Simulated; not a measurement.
# Run report: Ta26N27 (charge −1), single-point calculation (part 3 of 3)

Ta26N27 (defect cell, 53 atoms in the cell, total charge −1); DFT PBE, scalar-relativistic, plane waves, PAW, spin-polarised; cutoff 420 eV, 3×3×2 k-mesh, Gaussian smearing of 0.05 eV, collinear spins. The structure derives from an entry of the Crystallography Open Database.

### Output, continued
```
  k-point 0 ↑: bands = ["-50.3617", "-50.3399", "-50.3399", "-50.3385", "-50.3385", "-50.3169", "-50.2248", "-50.2038", "-50.2038", "-50.2002", ... 81 levels left out ..., "-16.3775", "-16.3107", "-16.2935", "-16.2929", "-16.2825", "-16.2374", "-16.2374", "-16.1990", "-16.1990", "-16.1725", "-15.7976", "-15.7934", "-15.6961", "0.7682", "2.1325", "2.1325", "2.2306", "2.2306", "2.2984", "2.3578", "2.6007", "2.6428", "2.6501", "2.8522", "2.8754", "2.8754", "2.9056", "2.9056", "2.9293",
      "2.9293", "2.9780", "2.9780", "2.9784", "2.9784", "3.0082", "3.2841", "3.2841", "3.9071", "3.9182", "3.9182", "9.7429", "10.8067", "10.8067", "10.8133", "10.8133", "10.8315", "10.8987", "10.8987", "10.9396", "10.9396", "10.9851", "11.0619", "11.0619", "11.0999", "11.1092", "11.2117", "11.2117", "11.2272", "11.2524", "11.3990", "11.4227", "11.4227", "11.4913", "11.4913", "11.6879", "12.1881", "12.1881", "12.2416", "12.2416",
      "12.2734", "12.2734", "12.3318", "12.3318", "12.5263", "12.5928", "12.6054", "12.6054", "12.6352", "12.6352", "12.7199", "12.7442", "12.7442", "12.9825", "13.0074", "13.0708", "13.0856", "13.1416", "13.2020", "13.3572", "13.3641", "13.4133", "13.4133", "13.5131", "13.5787", "13.9815", "13.9815", "14.0261", "14.0261", "14.0489", "14.0489", "14.0845", "14.0845", "14.1541", "14.1541", "14.2866", "14.3317", "14.3317", "14.3987", "14.3987",
      "14.4837", "14.4837", "14.5116", "14.5116", "14.5571", "14.5571", "14.7368", "14.9902", "15.1907", "15.2339", "15.2873", "15.3899", "15.3899", "15.8082", "16.3725", "16.4811", "16.4811", "16.6152", "16.6152", "16.7966", "16.7966", "16.8088", "16.8088", "17.0903", "17.0903", "17.1472", "17.1472", "17.1537", "17.1572", "17.2982", "17.3441", "17.3441", "17.6358", "17.9744", "18.2061", "18.2061", "18.5411", "18.5411", "19.5420", "19.5963",
      "19.8369", "19.8369", "20.3022", "20.4636", "20.5494", "20.5494", "20.5726", "20.5726", "20.6489", "20.6489", "20.6824", "20.6824", "20.7064", "20.7064", "20.8926", "20.8926", "20.9483", "20.9623", "20.9991", "20.9991", "21.0672", "21.1410", "21.1674", "21.2481", "21.2547", "21.2673", "21.2673", "21.3335", "21.3473", "21.3473", "21.3533", "21.3533", "21.3625", "21.4183", "21.4597", "21.4964", "21.4964", "21.7086", "21.7086", "21.7146",
      "21.9933", "22.0488", "22.0672", "22.0672", "22.1221", "22.1221", "22.1522", "22.1711", "22.1711", "22.2511", "22.2511"]
  k-point 1 ↑: bands = ["-50.3614", "-50.3397", "-50.3397", "-50.3382", "-50.3382", "-50.3166", "-50.2264", "-50.2054", "-50.2054", "-50.2017", ... 81 levels left out ..., "-16.3997", "-16.3764", "-16.3764", "-16.2334", "-16.2334", "-16.2014", "-16.2014", "-16.1720", "-15.9854", "-15.9673", "-15.9637", "-15.9536", "-15.6965", "1.1862", "1.3451", "2.4002", "2.4002", "2.4114", "2.4114", "2.4299", "2.4299", "2.4757", "2.5569", "2.5807", "2.5807", "2.8673", "2.8756", "2.8756", "2.8833",
      "2.9177", "2.9612", "3.1407", "3.1407", "3.2098", "3.2098", "3.2628", "3.2628", "3.9187", "3.9187", "3.9555", "10.0896", "10.5724", "10.6865", "10.8414", "10.8879", "10.8879", "10.8885", "10.8989", "10.9362", "10.9362", "10.9641", "10.9641", "10.9846", "10.9846", "11.0976", "11.0976", "11.1889", "11.1889", "11.2930", "11.2930", "11.3315", "11.7172", "11.7172", "11.8915", "11.8915", "12.0527", "12.1065", "12.1065", "12.1136",
      "12.1136", "12.2303", "12.2388", "12.2388", "12.2681", "12.4936", "12.5250", "12.6130", "12.8006", "12.9699", "13.0060", "13.0060", "13.0337", "13.0337", "13.0877", "13.0877", "13.1449", "13.1449", "13.2348", "13.2348", "13.3392", "13.3861", "13.5137", "13.5630", "13.5956", "13.5956", "13.7331", "13.8719", "13.9068", "13.9068", "14.0133", "14.0133", "14.1353", "14.1364", "14.1781", "14.1781", "14.2356", "14.2673", "14.2673", "14.2826",
      "14.2826", "14.3161", "14.3789", "14.3789", "14.6896", "14.9295", "14.9295", "15.0199", "15.0199", "15.2878", "15.7006", "15.7006", "16.1295", "16.1823", "16.2160", "16.2160", "16.3175", "16.4660", "16.4660", "16.4997", "16.7724", "16.7724", "16.7912", "17.0568", "17.0568", "17.1757", "17.1757", "17.1786", "17.1786", "17.2542", "17.2542", "17.3147", "17.6233", "17.9218", "17.9218", "18.1751", "18.2481", "18.2481", "18.4083", "19.6431",
      "20.0549", "20.0991", "20.1819", "20.4331", "20.4331", "20.4577", "20.4577", "20.4901", "20.4901", "20.6551", "20.6551", "20.7764", "20.7764", "20.8589", "20.8613", "20.8613", "20.8766", "20.9361", "20.9620", "21.0321", "21.0321", "21.0995", "21.0995", "21.1505", "21.2382", "21.3458", "21.3458", "21.3757", "21.3789", "21.3789", "21.4378", "21.5370", "21.5370", "21.6431", "21.6762", "21.6762", "21.7159", "21.8039", "21.8039", "22.0173",
      "22.0173", "22.0764", "22.0764", "22.0827", "22.2156", "22.2156", "22.2490", "22.2490", "22.3219", "22.3219", "22.3756"]
  k-point 2 ↑: bands = ["-50.3582", "-50.3493", "-50.3458", "-50.3327", "-50.3292", "-50.3203", "-50.2213", "-50.2123", "-50.2088", "-50.1956", ... 81 levels left out ..., "-16.3806", "-16.3053", "-16.2905", "-16.2862", "-16.2804", "-16.2476", "-16.2399", "-16.2026", "-16.2001", "-16.1701", "-15.7973", "-15.7936", "-15.6958", "0.9984", "1.5862", "1.9044", "2.3059", "2.3757", "2.4155", "2.5344", "2.5754", "2.5943", "2.6552", "2.8734", "2.8944", "2.9038", "2.9262", "2.9388", "2.9419",
      "2.9499", "2.9800", "2.9805", "2.9896", "3.0260", "3.1162", "3.1432", "3.2436", "3.8609", "3.8972", "3.9478", "9.9686", "10.4129", "10.4268", "10.6127", "10.6208", "10.6636", "10.7314", "10.8530", "10.8742", "10.9373", "11.0060", "11.0239", "11.0879", "11.2396", "11.2749", "11.3203", "11.4635", "11.4871", "11.5112", "11.5204", "11.5549", "11.6513", "11.7433", "11.7909", "11.8377", "11.9700", "11.9722", "12.0552", "12.0836",
      "12.1083", "12.2517", "12.2869", "12.3442", "12.3747", "12.4131", "12.4448", "12.5829", "12.7138", "12.7635", "12.8303", "12.8402", "12.8453", "13.0180", "13.0216", "13.1265", "13.1737", "13.2657", "13.2761", "13.2913", "13.2994", "13.4314", "13.4386", "13.4827", "13.5125", "13.5276", "13.6077", "13.7990", "13.8358", "13.9734", "14.0476", "14.0662", "14.2315", "14.2620", "14.2735", "14.3503", "14.3577", "14.3925", "14.4424", "14.4453",
      "14.5831", "14.6291", "14.7102", "14.7198", "14.7936", "14.8745", "14.8989", "14.9761", "15.0507", "15.2187", "15.3382", "15.3920", "15.4679", "15.5312", "15.8480", "16.2171", "16.3347", "16.4590", "16.6429", "16.6463", "16.6601", "16.6690", "16.7771", "16.7931", "17.0441", "17.0900", "17.2794", "17.3650", "17.3735", "17.4218", "17.6309", "17.8190", "17.9438", "18.3232", "18.3589", "18.5479", "18.5771", "19.1919", "19.2390", "19.5228",
      "19.7918", "20.0036", "20.1253", "20.1305", "20.1334", "20.1516", "20.2326", "20.2460", "20.2646", "20.3028", "20.3456", "20.4355", "20.4548", "20.5040", "20.7154", "20.7258", "20.7548", "20.7906", "20.9209", "20.9733", "21.0288", "21.0953", "21.1447", "21.1622", "21.2030", "21.2502", "21.3174", "21.3373", "21.3460", "21.3509", "21.4232", "21.4436", "21.5491", "21.5987", "21.7084", "21.7113", "21.7224", "21.8071", "21.8545", "21.9979",
      "22.0094", "22.0463", "22.0767", "22.0908", "22.1702", "22.1905", "22.2268", "22.3129", "22.3376", "22.3760", "22.4019"]
  k-point 5 ↓: bands = ["-50.3522", "-50.3520", "-50.3515", "-50.3265", "-50.3260", "-50.3258", "-50.2174", "-50.2171", "-50.2158", "-50.1914", ... 81 levels left out ..., "-16.4061", "-16.3895", "-16.3842", "-16.2446", "-16.2420", "-16.2052", "-16.2043", "-16.1683", "-15.9843", "-15.9663", "-15.9626", "-15.9526", "-15.6959", "1.7414", "1.7491", "1.7511", "1.8048", "1.8200", "1.9871", "2.5752", "2.6428", "2.7155", "2.7890", "2.8152", "2.8263", "2.8344", "2.8658", "2.9077", "2.9299",
      "2.9729", "3.0805", "3.1220", "3.1640", "3.1747", "3.1838", "3.1961", "3.2045", "3.8620", "3.9420", "3.9828", "10.2941", "10.3315", "10.3647", "10.5388", "10.5507", "10.5625", "10.5757", "10.6782", "10.7651", "11.1064", "11.1282", "11.1432", "11.1696", "11.1742", "11.1974", "11.2127", "11.3777", "11.3854", "11.5489", "11.5632", "11.5814", "11.6351", "11.6752", "11.7622", "12.0285", "12.1142", "12.1161", "12.2053", "12.2303",
      "12.2558", "12.3456", "12.3649", "12.3781", "12.3934", "12.4216", "12.4511", "12.5025", "12.5962", "12.6877", "12.9500", "12.9853", "12.9956", "13.0024", "13.0304", "13.0513", "13.1072", "13.1449", "13.1587", "13.1764", "13.2214", "13.2538", "13.3291", "13.3497", "13.6305", "13.7965", "13.7990", "13.8014", "13.8103", "13.8567", "13.8762", "13.9253", "13.9519", "14.0126", "14.1056", "14.1320", "14.1692", "14.2663", "14.3084", "14.4134",
      "14.4911", "14.5812", "14.8603", "15.0065", "15.0082", "15.0136", "15.0352", "15.0383", "15.0543", "15.4274", "15.6964", "15.7014", "15.8216", "15.9948", "16.0846", "16.2136", "16.3020", "16.3530", "16.3647", "16.4603", "16.6608", "16.7222", "16.7548", "16.7772", "16.8055", "16.9560", "16.9976", "17.1892", "17.3726", "17.4682", "17.4689", "17.4855", "17.6313", "17.9456", "18.1753", "18.7451", "18.8511", "18.8701", "19.2077", "19.3849",
      "19.3955", "19.4913", "19.6146", "19.6704", "19.9841", "20.0293", "20.0462", "20.1032", "20.2565", "20.3320", "20.4116", "20.4467", "20.5202", "20.6160", "20.6176", "20.7373", "20.7396", "20.7750", "20.8717", "20.9493", "21.0086", "21.1728", "21.2294", "21.2317", "21.2504", "21.3128", "21.4595", "21.5417", "21.5749", "21.5817", "21.6235", "21.6279", "21.6453", "21.7459", "21.8016", "21.8043", "21.8440", "21.9469", "21.9919", "22.0411",
      "22.0754", "22.0824", "22.0836", "22.1081", "22.1117", "22.1636", "22.2051", "22.2453", "22.2649", "22.3489", "22.3803"]
--- Löwdin populations: 53 sites ---
  site symbol       q [e]    m [muB]
     0     Ta     12.3536    -0.0000
     1     Ta     12.3536    -0.0000
     2     Ta     12.4209     0.0000
     3     Ta     12.3964    -0.0000
     4     Ta     12.3964    -0.0000
     5     Ta     12.4117    -0.0000
     6     Ta     12.4058     0.0000
     7     Ta     12.4058     0.0000
     8     Ta     12.1409     0.0000
     9     Ta     12.1583    -0.0000
    10     Ta     12.1409     0.0000
    11     Ta     12.1409     0.0000
    12     Ta     12.1583    -0.0000
    13     Ta     12.1409     0.0000
    14     Ta     12.1409     0.0000
    15     Ta     12.1583    -0.0000
    16     Ta     12.1409     0.0000
    17     Ta     12.1409     0.0000
    18     Ta     12.1583    -0.0000
    19     Ta     12.1409     0.0000
    20     Ta     12.1409     0.0000
    21     Ta     12.1583    -0.0000
    22     Ta     12.1409     0.0000
    23     Ta     12.1409     0.0000
    24     Ta     12.1583    -0.0000
    25     Ta     12.1409     0.0000
    26      N      5.6762    -0.0000
    27      N      5.6961     0.0000
    28      N      5.6961     0.0000
    29      N      5.6822    -0.0000
    30      N      5.6986    -0.0000
    31      N      5.6986    -0.0000
    32      N      5.7012    -0.0000
    33      N      5.6939    -0.0000
    34      N      5.6939    -0.0000
    35      N      5.7012    -0.0000
    36      N      5.6939    -0.0000
    37      N      5.6939    -0.0000
    38      N      5.6762    -0.0000
    39      N      5.6961     0.0000
    40      N      5.6961     0.0000
    41      N      5.6822    -0.0000
    42      N      5.6986    -0.0000
    43      N      5.6986    -0.0000
    44      N      5.6762    -0.0000
    45      N      5.6961     0.0000
    46      N      5.6961     0.0000
    47      N      5.6822    -0.0000
    48      N      5.6986    -0.0000
    49      N      5.6986    -0.0000
    50      N      5.7012    -0.0000
    51      N      5.6939    -0.0000
    52      N      5.6939    -0.0000
  spilling = 0.005283 (of n_electrons = 474.000000)
--- Bader charges: 53 sites ---
  site symbol  charge [e]  shift [e]    m [muB]
     0     Ta      1.3770     0.0031     0.0000
     1     Ta      1.3770     0.0031     0.0000
     2     Ta      1.1874     0.0024     0.0000
     3     Ta      1.2783     0.0028     0.0000
     4     Ta      1.2782     0.0028     0.0000
     5     Ta      1.2622     0.0028     0.0000
     6     Ta      1.2575     0.0028     0.0000
     7     Ta      1.2575     0.0028     0.0000
     8     Ta      1.8707     0.0002     0.0000
     9     Ta      1.8473     0.0001     0.0000
    10     Ta      1.8707     0.0002     0.0000
    11     Ta      1.8707     0.0002     0.0000
    12     Ta      1.8473     0.0001     0.0000
    13     Ta      1.8707     0.0002     0.0000
    14     Ta      1.8707     0.0002     0.0000
    15     Ta      1.8473     0.0001     0.0000
    16     Ta      1.8707     0.0002     0.0000
    17     Ta      1.8707     0.0002     0.0000
    18     Ta      1.8473     0.0001     0.0000
    19     Ta      1.8707     0.0002     0.0000
    20     Ta      1.8707     0.0002     0.0000
    21     Ta      1.8473     0.0001     0.0000
    22     Ta      1.8707     0.0002     0.0000
    23     Ta      1.8707     0.0002     0.0000
    24     Ta      1.8473     0.0001     0.0000
    25     Ta      1.8707     0.0002     0.0000
    26      N     -1.6562     0.0011     0.0000
    27      N     -1.6755     0.0007     0.0000
    28      N     -1.6755     0.0007     0.0000
    29      N     -1.6733     0.0012     0.0000
    30      N     -1.6756     0.0008     0.0000
    31      N     -1.6757     0.0008     0.0000
    32      N     -1.5275     0.0007     0.0000
    33      N     -1.6881     0.0010     0.0000
    34      N     -1.6881     0.0010     0.0000
    35      N     -1.5275     0.0007     0.0000
    36      N     -1.6882     0.0010     0.0000
    37      N     -1.6882     0.0010     0.0000
    38      N     -1.6562     0.0011     0.0000
    39      N     -1.6755     0.0007     0.0000
    40      N     -1.6755     0.0007     0.0000
    41      N     -1.6733     0.0012     0.0000
    42      N     -1.6757     0.0008     0.0000
    43      N     -1.6757     0.0008     0.0000
    44      N     -1.6562     0.0011     0.0000
    45      N     -1.6755     0.0007     0.0000
    46      N     -1.6755     0.0007     0.0000
    47      N     -1.6733     0.0012     0.0000
    48      N     -1.6757     0.0008     0.0000
    49      N     -1.6757     0.0008     0.0000
    50      N     -1.5275     0.0007     0.0000
    51      N     -1.6882     0.0010     0.0000
    52      N     -1.6881     0.0010     0.0000
  estimated error of the sums over rays = 8.9e-4 e
```

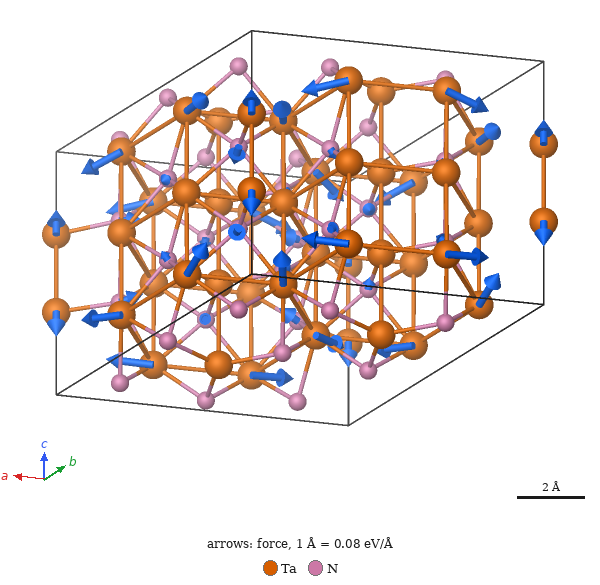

Figure 1. Forces on the atoms as blue arrows (ball-and-stick view of the cell of the calculation, seen at an oblique angle); the smallest are left out. The largest act on Ta9, Ta11, Ta12, Ta14, Ta15, Ta17 and 6 more (0.12 eV/Å); Ta1, Ta2 (0.07 eV/Å); N34, N35, N37, N38, N52, N53 (0.06 eV/Å). Atoms are counted from 1 in the order of the input and aren't labelled in the picture. The geometry is not a stationary point of this energy.

Timing: the run behind this (53 atoms in its input) needed 5.6 min (wall time) on 8 threads of Intel Xeon at 2.5 GHz (Skylake/Cascade Lake), with a peak memory of 6.7 GiB. Command: `dft run input.yaml --threads 8 --pin off --max-ram 16384MiB --backend cpu --events-out ev --progress --plain --runs-dir out`. The host was shared, so the time is rough. The program was a development build.
